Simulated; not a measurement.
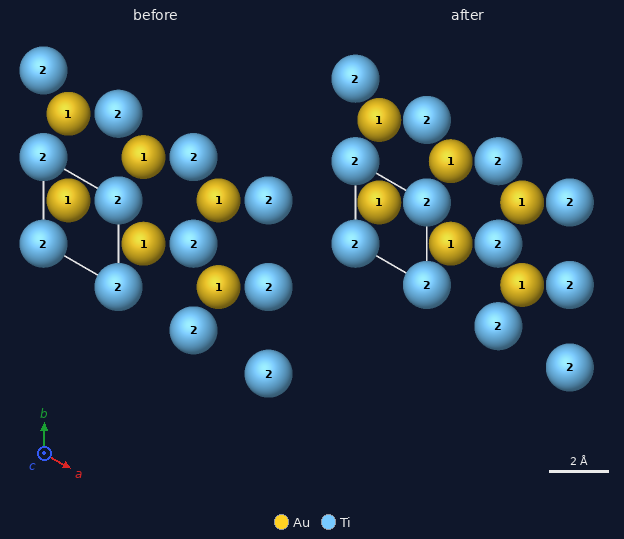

The structure of solid TiAu (set up in P-6m2) before (left) and after (right) a relaxation, at one scale.

Style: spheres-only. Shown: the cell of the calculation, repeated 3 × 2 × 1 with one cell outlined, along the c axis.

The run lets cell and atoms move.

Computed with Kohn-Sham DFT of a periodic cell, LDA, built-in PAW.

The input:
```yaml
crystal:
  lattice:
    - [2.9864759274, 0.0, 0.0]
    - [-1.4932379637, 2.5863640209, 0.0]
    - [0.0, 0.0, 4.554018]
  atoms:
    - { symbol: Au, position: [0.3333333333, 0.6666666667, 0.5] }
    - { symbol: Ti, position: [0.0, 0.0, 0.0] }
hamiltonian:
  xc: lda
  pseudopotentials: { kind: paw }
kpoints:
  mp_grid: { grid: [10, 10, 6] }
scf:
  occupations: { method: fermi_dirac, width: 0.05 }
output:
  forces: true
  stress: true
  eigenvalues: true
relax:
  f_tol: 0.01
  max_steps: 40
  cell: { stress_tol: 0.05 }
```

Launched with:
```bash
dft run input.yaml --threads 2 --pin off --max-ram 5632MiB --backend cpu --events-out ev --progress --plain --runs-dir out
```

Describe what moved and what it gained.

Over 7 accepted moves (9 points after the start) the energy falls by 60.9 meV per atom. All forces vanish by symmetry, so only the cell relaxes. The pressure goes from −11.36 to 0.00 GPa. The SCF was repeated twice at an unchanged geometry on a basis and grid sized afresh for the cell, which shifted the energy by 0.3 meV per atom at most. No atom moves by more than 0.005 Å relative to the cell. The volume changes by −9.1 %, with a = b 2.986 → 2.844 Å (−4.8 %), c 4.554 → 4.564 Å (+0.2 %). Near-neighbour distances that change, for instance: Ti2–Ti2 2.986 → 2.844 Å, Au1–Au1 2.986 → 2.844 Å, Au1–Ti2 2.856 → 2.811 Å. The space group stays P-6m2 (No. 187).

The LDA cell relaxation behind this (2 atoms in its input) needed 22 s (wall time) on 2 threads of Arm Neoverse V1, with a peak memory of 0.35 GiB. The host was shared, and the program was a development build.
